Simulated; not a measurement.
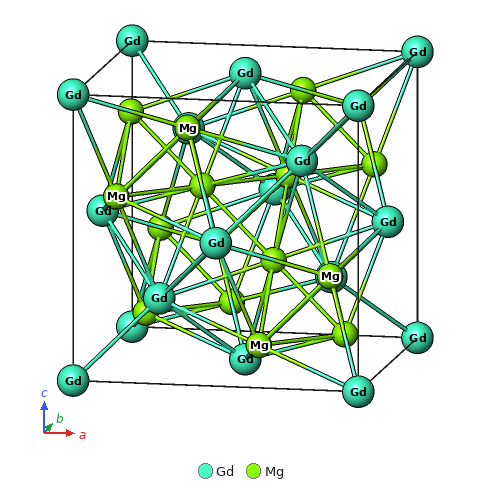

The image is a ball-and-stick drawing of a crystal, viewed slightly off an axis. Atoms at the boundary of the conventional unit cell (the box) are drawn once for each face, edge or corner they touch.

Unit-cell dimensions: a = 8.48 Å, b = 8.48 Å, c = 8.48 Å, α = 90.00°, β = 90.00°, γ = 90.00°.

Connected in the drawing: Gd–Gd up to 4.03 Å, Gd–Mg up to 3.94 Å, Mg–Mg up to 3.36 Å (cut-off distances).

The composition is GdMg$_{2}$.

### What lattice type does the structure have?

Face-centred cubic.

### Identify the space group.

Fd-3m (No. 227), with Gd on 8a and Mg on 16d.

### To which structure type does it belong?

Cubic Laves phase (C15, MgCu₂ type).

About the cell: it is a structure as deposited in the Crystallography Open Database, scaled to 96.8 % of the listed volume, and it is unrelaxed. It was run through an electronic-structure code as a DFT input.

Time and hardware: the run behind this (6 atoms in its input) took 48 s on one thread (processor not recorded). The program was a development build.
